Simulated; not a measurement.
**TaN: a changed input and its effect**

System: TaN (P6₃/mmc, 4 atoms in the cell).
Method of run A: DFT PBE, scalar-relativistic, plane waves, PAW, no spin polarisation.

The structure derives from an entry of the Crystallography Open Database. Text and figures count atoms from 1; the logs count them from 0 in places.

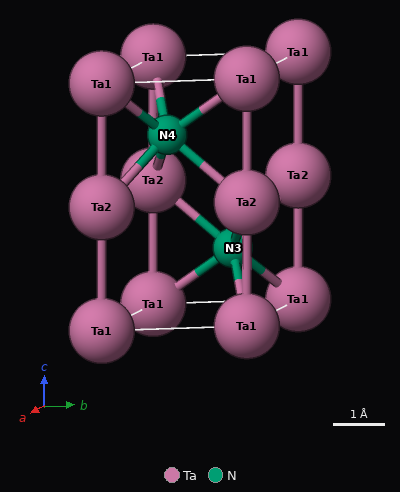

Figure 1. The structure as given in the input (ball-and-stick view of the cell of the calculation, seen slightly off an axis; atoms are numbered from 1 in the order of the input).

## The input, run A
```yaml
crystal:
  lattice:
    - [2.9227900573, 0.0, 0.0]
    - [-1.4613950287, 2.5312104395, 0.0]
    - [0.0, 0.0, 5.01104856]
  atoms:
    - { symbol: Ta, position: [0.0, 0.0, 0.0] }
    - { symbol: Ta, position: [0.0, 0.0, 0.5] }
    - { symbol: "N", position: [0.3333333333, 0.6666666667, 0.25] }
    - { symbol: "N", position: [0.6666666667, 0.3333333333, 0.75] }
basis:
  ecutwfc: 420
kpoints:
  mp_grid: { grid: [15, 15, 8] }
hamiltonian:
  xc: pbe
scf:
  occupations: { method: gaussian, width: 0.1 }
output:
  forces: true
  stress: true
  eigenvalues: true
```

Command:
```bash
dft run input.yaml --threads 1 --pin off --max-ram 1331MiB --backend cpu --events-out ev --progress --plain --runs-dir out
```

Hardware: 1 thread of an x86-64 CPU, shared host.

## Output, shortened to warnings, some set-up lines, iterations and results (run A)
```
Basis set: ecut = 420 eV, 713 PW (Γ), exchange–correlation on 40×40×72 points (8 copies of the dense FFT grid, shifted against one another)
Symmetry: 24 space group operations
k-points: 135 of 1800
Initial density: superposition of atomic densities (neutral atoms: chi_scale 0, normalization atom), corrected by the library's trained network
[...]
SCF iter   1: F=—  HF=-20633.220398 eV  |F-HF|=—  |Δ(HF+E_count)|=         —  Δρ=1.42e-2  dr2=2.99e-2  ethr=1.77e-3  ⟨swp⟩=5.6  Hψ=13721  notcnv=0
SCF iter   2: F=—  HF=-20633.216691 eV  |F-HF|=—  |Δ(HF+E_count)|=   3.71e-3  Δρ=8.23e-3  dr2=1.04e-2  ethr=8.30e-5  ⟨swp⟩=1.0  Hψ=4050  notcnv=0
SCF iter   3: F=—  HF=-20633.215083 eV  |F-HF|=—  |Δ(HF+E_count)|=   1.61e-3  Δρ=1.08e-3  dr2=2.81e-4  ethr=2.90e-5  ⟨swp⟩=2.3  Hψ=4899  notcnv=0
SCF iter   4: F=—  HF=-20633.215039 eV  |F-HF|=—  |Δ(HF+E_count)|=   4.43e-5  Δρ=3.12e-4  dr2=9.11e-6  ethr=7.82e-7  ⟨swp⟩=2.0  Hψ=4203  notcnv=0
SCF iter   5: F=—  HF=-20633.215093 eV  |F-HF|=—  |Δ(HF+E_count)|=   5.43e-5  Δρ=4.00e-5  dr2=4.05e-7  ethr=2.53e-8  ⟨swp⟩=2.4  Hψ=4858  notcnv=0
SCF iter   6: F=-20633.215093 eV  HF=-20633.215093 eV  |F-HF|=1.63e-9  |Δ(HF+E_count)|=   3.43e-9  Δρ=7.33e-6  dr2=1.37e-8  ethr=2.78e-10  ⟨swp⟩=6.0  Hψ=12175  notcnv=0
SCF 1 converged in 6 iterations: F = -20633.215093 eV  dr2 = 1.37e-8
SCF converged after 6 iterations
Free energy (F): -20633.215093 eV
Harris-Foulkes:  -20633.215093 eV  (|F-HF|=1.63e-9)
Internal energy: -20633.202904 eV  (E = F + TS)
E sigma→0 (E₀):  -20633.208999 eV
Entropy (-TS):   -0.012189 eV (-3.047 meV/atom)
Fermi energy:    24.360263 eV
--- Per-component energies (eV) ---
  E_band       = 20.957254
  E_kinetic    = 1031.761456
  E_local      = -1038.547932  (includes V_loc(G=0)·N_el)
  E_nonlocal   = 127.154178
  E_hartree    = 373.972608
  E_xc         = -568.198915
  E_vxc        = -575.751783  (∫ρ·V_xc dr)
  E_paw        = -17053.838523  (= ΣΔE_a)
  E_vpaw       = -271.602555  (= ΣTr[D̂ρ^β])
  E_aug_tail   = 0.000624  (compensation charges beyond the density's cutoff)
  E_ewald      = -3505.506400
  E_smearing   = -0.012189  (= −TS)
  E_closure    = -0.000000  (closes the sum)
  Σ components = -20633.215093   (vs F -20633.215093, Δ=0.00e0)
--- Forces (eV/Å), atoms counted from 1 ---
  atom   1  Ta     0.00000000    -0.00000000     0.00000000
  atom   2  Ta     0.00000000    -0.00000000     0.00000000
  atom   3  N     -0.00000000     0.00000000     0.00000000
  atom   4  N      0.00000000    -0.00000000     0.00000000
  max |Σ_I F_I| component: 3.70e-17 eV/Å
--- Stress (GPa, compression-positive) ---
       59.456381       0.000000       0.000000
        0.000000      59.456381       0.000000
        0.000000       0.000000     154.462180
  P = ⅓ Tr σ = 91.1250 GPa (911.250 kbar)
```

For run B the input was changed thus:
```diff
-    - [2.9227900573, 0.0, 0.0]
-    - [-1.4613950287, 2.5312104395, 0.0]
-    - [0.0, 0.0, 5.01104856]
+    - [3.0480019786, 0.0, 0.0]
+    - [-1.5240009893, 2.6396471442, 0.0]
+    - [0.0, 0.0, 4.918]
-  mp_grid: { grid: [15, 15, 8] }
+  mp_grid: { grid: [6, 6, 4] }
```

How does run B compare with run A?

With the same functional and potentials, run B lies 63.2 meV per atom lower (other lines of the input change too). The pressure goes from 91.12 to 59.40 GPa. The volume per atom goes from 9.27 to 9.89 Å³. The number of SCF iterations is the same. The irreducible k-points go from 135 to 21. The plane waves at Γ go from 713 to 785.

## Output, shortened to warnings, some set-up lines, iterations and results (run B)
```
Basis set: ecut = 420 eV, 785 PW (Γ), exchange–correlation on 48×48×72 points (8 copies of the dense FFT grid, shifted against one another)
Symmetry: 24 space group operations
k-points: 21 of 144
Initial density: superposition of atomic densities (neutral atoms: chi_scale 0, normalization atom), corrected by the library's trained network
[...]
SCF iter   1: F=—  HF=-20633.479984 eV  |F-HF|=—  |Δ(HF+E_count)|=         —  Δρ=1.59e-2  dr2=4.84e-2  ethr=1.77e-3  ⟨swp⟩=5.6  Hψ=4604  notcnv=0  defer=6
SCF iter   2: F=—  HF=-20633.471624 eV  |F-HF|=—  |Δ(HF+E_count)|=   8.36e-3  Δρ=9.15e-3  dr2=1.65e-2  ethr=1.35e-4  ⟨swp⟩=1.0  Hψ=714  notcnv=0  defer=6
SCF iter   3: F=—  HF=-20633.467859 eV  |F-HF|=—  |Δ(HF+E_count)|=   3.77e-3  Δρ=6.06e-4  dr2=4.07e-5  ethr=4.58e-5  ⟨swp⟩=2.4  Hψ=781  notcnv=0  defer=6
SCF iter   4: F=—  HF=-20633.467905 eV  |F-HF|=—  |Δ(HF+E_count)|=   4.63e-5  Δρ=6.95e-5  dr2=1.21e-6  ethr=1.13e-7  ⟨swp⟩=2.4  Hψ=822  notcnv=0  defer=6
SCF iter   5: F=-20633.467905 eV  HF=-20633.467905 eV  |F-HF|=4.77e-9  |Δ(HF+E_count)|=   2.00e-7  Δρ=1.54e-5  dr2=5.98e-8  ethr=3.36e-9  ⟨swp⟩=2.4  Hψ=741  notcnv=0  defer=6
SCF iter   6: F=-20633.467905 eV  HF=-20633.467905 eV  |F-HF|=3.64e-11  |Δ(HF+E_count)|=   1.20e-8  Δρ=2.65e-6  dr2=2.39e-9  ethr=1.66e-10  ⟨swp⟩=6.0  Hψ=2096  notcnv=0
SCF 1 converged in 6 iterations: F = -20633.467905 eV  dr2 = 2.39e-9
SCF converged after 6 iterations
Free energy (F): -20633.467905 eV
Harris-Foulkes:  -20633.467905 eV  (|F-HF|=3.64e-11)
Internal energy: -20633.454148 eV  (E = F + TS)
E sigma→0 (E₀):  -20633.461027 eV
Entropy (-TS):   -0.013757 eV (-3.439 meV/atom)
Fermi energy:    22.924291 eV
--- Per-component energies (eV) ---
  E_band       = -33.031660
  E_kinetic    = 1021.896904
  E_local      = -1150.171862  (includes V_loc(G=0)·N_el)
  E_nonlocal   = 125.238826
  E_hartree    = 405.819663
  E_xc         = -565.373247
  E_vxc        = -572.007445  (∫ρ·V_xc dr)
  E_paw        = -17052.239979  (= ΣΔE_a)
  E_vpaw       = -269.627125  (= ΣTr[D̂ρ^β])
  E_aug_tail   = 0.000548  (compensation charges beyond the density's cutoff)
  E_ewald      = -3418.625000
  E_smearing   = -0.013757  (= −TS)
  E_closure    = -0.000000  (closes the sum)
  Σ components = -20633.467905   (vs F -20633.467905, Δ=0.00e0)
--- Forces (eV/Å), atoms counted from 1 ---
  atom   1  Ta     0.00000000    -0.00000000     0.00000000
  atom   2  Ta     0.00000000    -0.00000000     0.00000000
  atom   3  N      0.00000000    -0.00000000     0.00000000
  atom   4  N      0.00000000     0.00000000     0.00000000
  max |Σ_I F_I| component: 7.40e-17 eV/Å
--- Stress (GPa, compression-positive) ---
       30.665356       0.000000       0.000000
        0.000000      30.665356       0.000000
        0.000000       0.000000     116.866700
  P = ⅓ Tr σ = 59.3991 GPa (593.991 kbar)
```

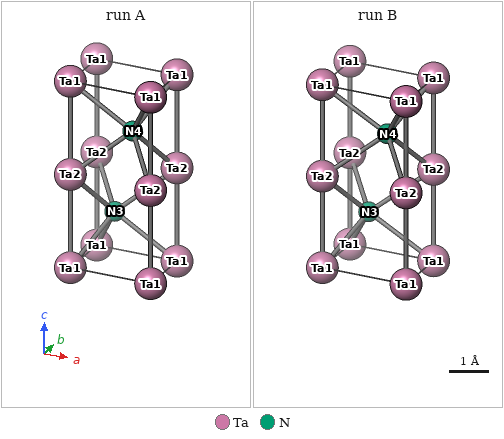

Figure 2. The two input geometries at one scale (ball-and-stick view of the cell of the calculation, seen slightly off an axis). The atoms keep their places relative to the cell (all moves are under 0.005 Å). Cell: a = b 2.923 → 3.048 Å (+4.3 %), c 5.011 → 4.918 Å (−1.9 %). Volume +6.7 %. Among the contacts that change: Ta1–Ta2 2.506 → 2.459 Å, Ta1–N3 2.102 → 2.147 Å.

## The two runs side by side

| quantity | run A | run B |
| --- | --- | --- |
| outcome | converged | converged |
| free energy per atom (eV) | −5158.3038 | −5158.3670 |
| energy per atom, smearing taken to zero (eV) | −5158.3022 | −5158.3653 |
| gap on the mesh (eV) | 0.00 | 0.00 |
| pressure (GPa) | 91.12 | 59.40 |
| volume per atom (Å³) | 9.27 | 9.89 |
| largest force (eV/Å) | 0.000 | 0.000 |
| SCF iterations | 6 | 6 |
| irreducible k-points | 135 | 21 |
| plane waves at Γ | 713 | 785 |
| wall time (shared host) | 12 s | 6.2 s |

For both runs: Spin–orbit coupling is left out, which matters for Ta.
